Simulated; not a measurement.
Single-point calculation, with input and output: P

The run: single-point calculation of P (4 atoms in the cell). Method and program: DFT r2SCAN, scalar-relativistic, plane waves, PAW, no spin polarisation.

The structure derives from a Materials Project entry. It belongs to a series of runs on one base structure; here: strain -0.050 along x and y, -0.025 along z, atoms carried along. Figures and captions count atoms from 1; the log counts them from 0 in places.

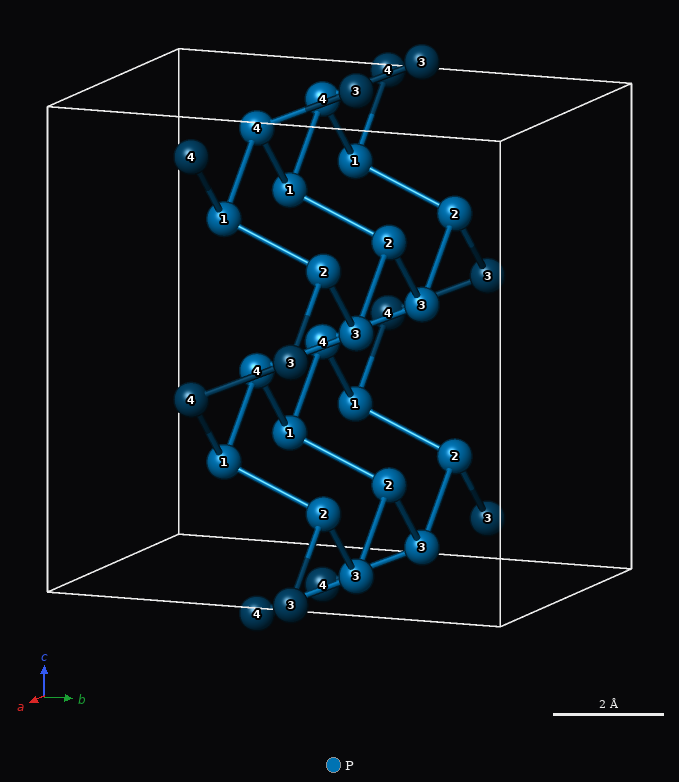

Figure 1. The structure (ball-and-stick view of the 2 × 2 repeat of the cell, with the vacuum cut short, seen slightly off an axis; neighbours outside the cell are drawn fainter; atoms are numbered from 1 in the order of the input). An atom can appear more than once, as a periodic image. Near neighbours in the periodic cell (some may lie outside the picture): P has 3 P at 2.11 to 2.14 Å.

Results in brief:

- outcome: converged
- space group (tolerance 0.01 Å): Pmna (53)
- electrons treated: 20
- free energy: −3036.1011 eV
- Fermi energy: −2.581 eV
- gap on the k-point mesh: 1.09 eV
- pressure: 2.16 GPa
- largest force (length of the vector): 1.407 eV/Å
- hardware: 1 thread of Intel Xeon @ 2.50GHz (Skylake/Cascade Lake), 189 GiB of memory available, shared host
- wall time: 72 s
- peak memory: 1.5 GiB

Notes:

Warnings of the run: the exchange-correlation potential is rough where the density is thin.

Input file:
```yaml
crystal:
  lattice:
    - [3.119541334, 0.0, 0.0]
    - [0.0, 33.1141794405, 0.0]
    - [0.0, 0.0, 4.5162825922]
  atoms:
    - { symbol: P, position: [0.0, 0.97026143, 0.59215072] }
    - { symbol: P, position: [0.0, 0.02973857, 0.40784928] }
    - { symbol: P, position: [0.5, 0.02973857, 0.09215072] }
    - { symbol: P, position: [0.5, 0.97026143, 0.90784928] }
basis:
  ecutwfc: 500
kpoints:
  mp_grid: { grid: [8, 1, 6] }
hamiltonian:
  xc: r2scan
scf:
  occupations: { method: gaussian, width: 0.05 }
output:
  forces: true
  stress: true
  eigenvalues: true
  write_density: true
  write_potential: true
  elf: true
  volumetric_format: npy
```

Run as:
```bash
dft run input.yaml --threads 1 --pin off --max-ram 2560MiB --backend cpu --events-out ev --progress --plain --runs-dir out
```

Output:
```
Engine: dft, x86_64-unknown-linux-gnu
Pseudopotentials: kind: paw
Pseudopotential: P, paw, valence charge 5, recommended cutoff 500 eV (meta_gga), P.paw
Functional definition: r2SCAN
  parameter k0 = 0.174
  parameter k1 = 0.065
  parameter a1 = 4.9479
  exchange = r2scan_x(k0 = k0, k1 = k1, a1 = a1)
  correlation = r2scan_c
Crystal: 4 atoms, lattice volume = 466.537 Å³
Basis set: ecut = 500 eV, 11783 PW (Γ), exchange–correlation on 96×972×144 points (64 copies of the dense FFT grid, shifted against one another)
Bands: 14, of which v1, the nominal top of the filled ones, is band 10 counted from 1 (9 counted from 0)
Symmetry: 8 space group operations
Space group: Pmna (ITA 53), of the structure as read, at distance tolerance 7.8e-5 Å
k-points: 20 of 48
Non-local potential: P, projectors of the file, l = 0: 2, l = 1: 2, l = 2: 2
PAW form: soft (Blöchl's): semilocal exchange-correlation on the pseudo side does not see the compensation charge
PAW frozen core: P, regenerated for the run's functional (the file was generated under x = pbe(κ = 0.804, μ = 0.2195149727645171), c = pbe(β = 0.06672455060314922))
PAW one-centre angular grid: P, 302 points (default); XC on 160 Gauss nodes
Initial density: superposition of atomic densities (neutral atoms: chi_scale 0, normalization atom), corrected by the library's trained network
Initial wavefunctions: pseudopotential atomic-orbital guess
Functional: x = r2scan, c = r2scan; τ floored in thin density (d = 2e-4 eV/Å³)
SCF iter   1: F=—  HF=-3036.055676 eV  |F-HF|=—  |Δ(HF+E_count)|=         —  Δρ=2.00e-3  dr2=2.39e-2  dr2_τ=5.94e-2  ethr=1.77e-3  ⟨swp⟩=13.2  Hψ=2901  notcnv=0
preconditioner: auto → Resta (q_TF=auto, 1.614 Å⁻¹)  ε∞=1.6  [insulator: Δε(μ)=1.064 eV  Ē_g=10.015 eV  σ=0.050 eV  W_gap=1.00  n_scr=34 (ndim 8)  ℏωp=7.7 eV  f_vac=0.800  D(μ)=0.00/eV (n_scr^D=0)  ε∞_Penn≈1.6  vacuum switching on, ρ_ref=7.3e-3 e/Å³]
SCF iter   2: F=—  HF=-3036.100116 eV  |F-HF|=—  |Δ(HF+E_count)|=   4.44e-2  Δρ=1.08e-3  dr2=3.49e-3  dr2_τ=1.16e-4  ethr=1.19e-4  ⟨swp⟩=3.0  Hψ=781  notcnv=0
SCF iter   3: F=—  HF=-3036.100890 eV  |F-HF|=—  |Δ(HF+E_count)|=   7.74e-4  Δρ=3.17e-4  dr2=4.44e-4  dr2_τ=1.29e-5  ethr=1.75e-5  ⟨swp⟩=2.8  Hψ=489  notcnv=0
SCF iter   4: F=—  HF=-3036.101033 eV  |F-HF|=—  |Δ(HF+E_count)|=   1.43e-4  Δρ=5.12e-5  dr2=1.50e-5  dr2_τ=8.52e-7  ethr=2.22e-6  ⟨swp⟩=2.2  Hψ=439  notcnv=0
SCF iter   5: F=—  HF=-3036.101106 eV  |F-HF|=—  |Δ(HF+E_count)|=   7.33e-5  Δρ=1.56e-5  dr2=1.03e-6  dr2_τ=5.32e-8  ethr=7.49e-8  ⟨swp⟩=2.8  Hψ=565  notcnv=0
SCF iter   6: F=-3036.101109 eV  HF=-3036.101109 eV  |F-HF|=1.46e-7  |Δ(HF+E_count)|=   3.07e-6  Δρ=2.56e-6  dr2=3.37e-8  dr2_τ=8.64e-10  ethr=5.00e-10  ⟨swp⟩=17.4  Hψ=3025  notcnv=0
SCF 1 converged in 6 iterations: F = -3036.101109 eV  dr2 = 3.37e-8
  greatest PAW one-centre occupation: 0.804 electrons in one spin orbital (limit 2), on the P atom at site 3 (counted from 0), in its partial waves of l = 0
WARN: The output density's exchange-correlation potential varies sharply where the density is thin. Do not read a vacuum level from v_tot or v_xc, or from such a field of the output density. On a cell that repeats whose density bears no net charge and no dipole along the vacuum's axis use v_es (v_loc + v_h of the components); under efield.dipole_correction with no amplitude use v_es + v_field, which holds any external_charges[].barrier, or the levels of the report's work_function block, which leave it out; under a non-zero efield.amplitude the vacuum is tilted and has no level; on a cell that repeats and bears such a dipole with no correction it is tilted too, and efield.dipole_correction with no amplitude gives each side of its ramp a level where efield: is served; in a cell that repeats whose density bears a net charge (total_charge, or a fill off its count) it is curved and has none; of a slab under crystal.periodic whose density bears no net charge use v_es, which has a level on each side, short of where the two are joined; of another it falls or rises all the way out and has none; of a slab beside external_charges read slab_vacuum_level instead, which it has where they leave it neutral. The grid or the basis barely resolves most such structure, and the values can differ between equally converged runs; as a rule a tighter scf.convergence.dr2_threshold does not remove it. Where the density itself ripples (under the LDA too) a higher basis.ecutwfc lessens it. The files hold the spikes' plane waves up to the density's cutoff. Files: v_tot_of_output_density and the like, and their columns of v_z.tsv (output.write_potential); v_xc_of_output_density and the like, and their columns of v_comp_z.tsv (output.write_potential_components). Measured: with its Gaussian average of σ = 0.25 Å subtracted twice, the exchange-correlation potential is over 0.1 eV at 368 of the grid points where the equally averaged density (valence and model cores) is under 1e-3 e/Å³, and 0.239 eV at the most among them, at an averaged density of 9.0e-4 e/Å³. The input density's (outcome.potential() and, of a run that writes arrays, v_tot and v_xc) is over 0.1 eV, so measured, at 376 points of its own thin density, 0.231 eV at the most. See output.write_potential in the manual, Limitations
SCF converged after 6 iterations
Free energy (F): -3036.101109 eV
Harris-Foulkes:  -3036.101109 eV  (|F-HF|=1.46e-7)
Internal energy: -3036.101109 eV  (E = F + TS)
E sigma→0 (E₀):  -3036.101109 eV
Fermi energy:    -2.580560 eV
--- Per-component energies (eV) ---
  E_band       = -201.626266
  E_kinetic    = 290.743281
  E_local      = -11261.903180  (includes V_loc(G=0)·N_el)
  E_nonlocal   = 135.091060
  E_hartree    = 5459.567260
  E_xc         = -236.642971
  E_vxc        = -265.528349  (∫ρ·V_xc dr)
  E_paw        = -2303.659216  (= ΣΔE_a)
  E_vpaw       = -31.769604  (= ΣTr[D̂ρ^β])
  E_aug_tail   = 0.000002  (compensation charges beyond the density's cutoff)
  E_vtau       = 12.600803  (kinetic-family band-sum trace: ∫τ·v_τ [+ j·A + Jᵃ·Aᵃ] dr)
  E_ewald      = 4881.066022
  E_core_change = -0.363369  (= ΣΔE_core)
  E_smearing   = -0.000000  (= −TS)
  E_closure    = -0.000000  (closes the sum)
  Σ components = -3036.101109   (vs F -3036.101109, Δ=0.00e0)
--- Forces (eV/Å), atoms counted from 1 ---
  atom   1  P      0.00000000    -1.26016582    -0.62508746
  atom   2  P      0.00000000     1.26016582     0.62508746
  atom   3  P      0.00000000     1.26016582    -0.62508746
  atom   4  P      0.00000000    -1.26016582     0.62508746
  max |Σ_I F_I| component: 4.44e-16 eV/Å
--- Stress (GPa, compression-positive) ---
        2.936926       0.000000       0.000000
        0.000000       1.704748       0.000000
        0.000000       0.000000       1.829598
  P = ⅓ Tr σ = 2.1571 GPa (21.571 kbar)
--- Band table (eV; the first three rows and the last of 20) ---
  k-point 0: bands = ["-20.1517", "-17.1360", "-13.4590", "-9.9047", "-8.7203", "-7.7729", "-6.8831", "-5.1402", "-4.9478", "-3.2115", "-2.0354", "-1.1056", "0.4283", "0.6881"]
  k-point 1: bands = ["-19.9985", "-17.3970", "-13.4568", "-10.4320", "-8.0644", "-7.6969", "-6.7667", "-5.0822", "-4.5238", "-4.1133", "-1.2689", "-0.9740", "0.2221", "0.6579"]
  k-point 2: bands = ["-19.5535", "-18.0698", "-13.1907", "-11.5005", "-7.2633", "-6.5415", "-6.4373", "-5.4564", "-5.3694", "-3.9524", "-0.6975", "-0.1007", "-0.0621", "0.7795"]
  k-point 19: bands = ["-16.2945", "-16.2945", "-14.1500", "-14.1500", "-9.0333", "-9.0333", "-8.1508", "-8.1508", "-4.2510", "-4.2510", "-0.4475", "-0.4475", "0.8075", "0.8075"]
```

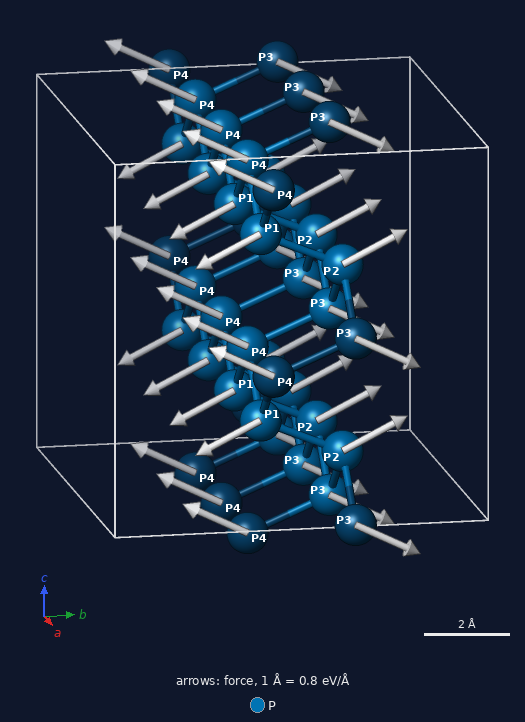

Figure 2. Forces on the atoms as white arrows (ball-and-stick view of the 3 × 2 repeat of the cell, with the vacuum cut short, seen slightly off an axis; neighbours outside the cell are drawn fainter; atoms are numbered from 1 in the order of the input). The largest act on all 4 P atoms (1.41 eV/Å). The geometry is not a stationary point of this energy.

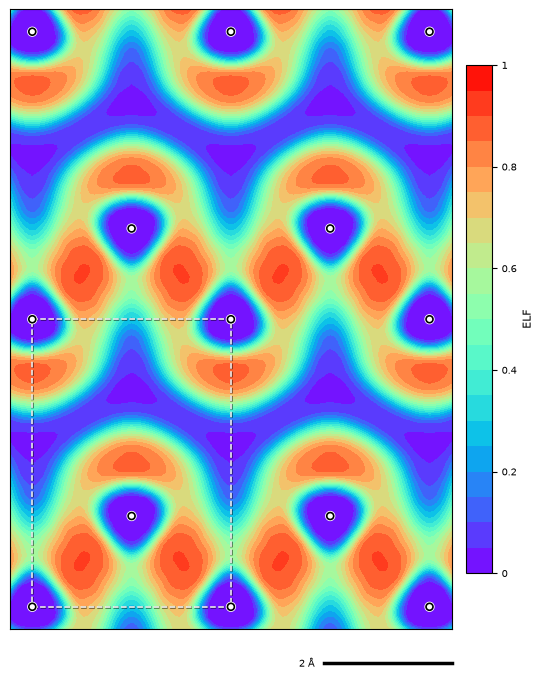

Figure 3. ELF on the (010) plane of the conventional cell. Circles mark the nuclei in the plane (P). The section cuts through P sites. The plotted fields are those of the smooth pseudo-waves, so they aren't physical inside the PAW spheres.

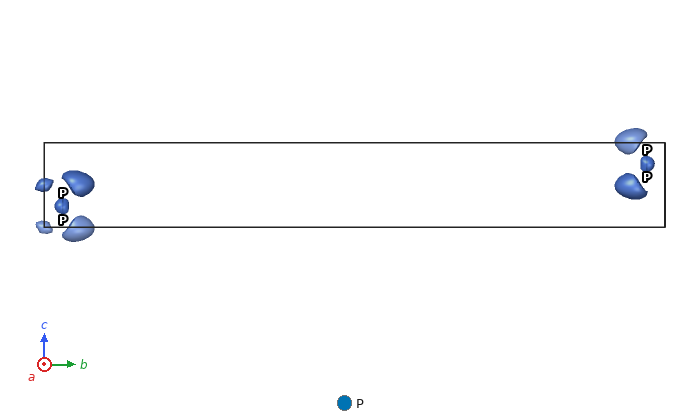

Figure 4. Isosurface of the electron localisation function at 0.85 (blue), seen along the a axis. Only the valence region is drawn (cores and ρ < 0.01 e/Å³ removed). Sticks mark near contacts. The outline is the cell set on symmetry axes.
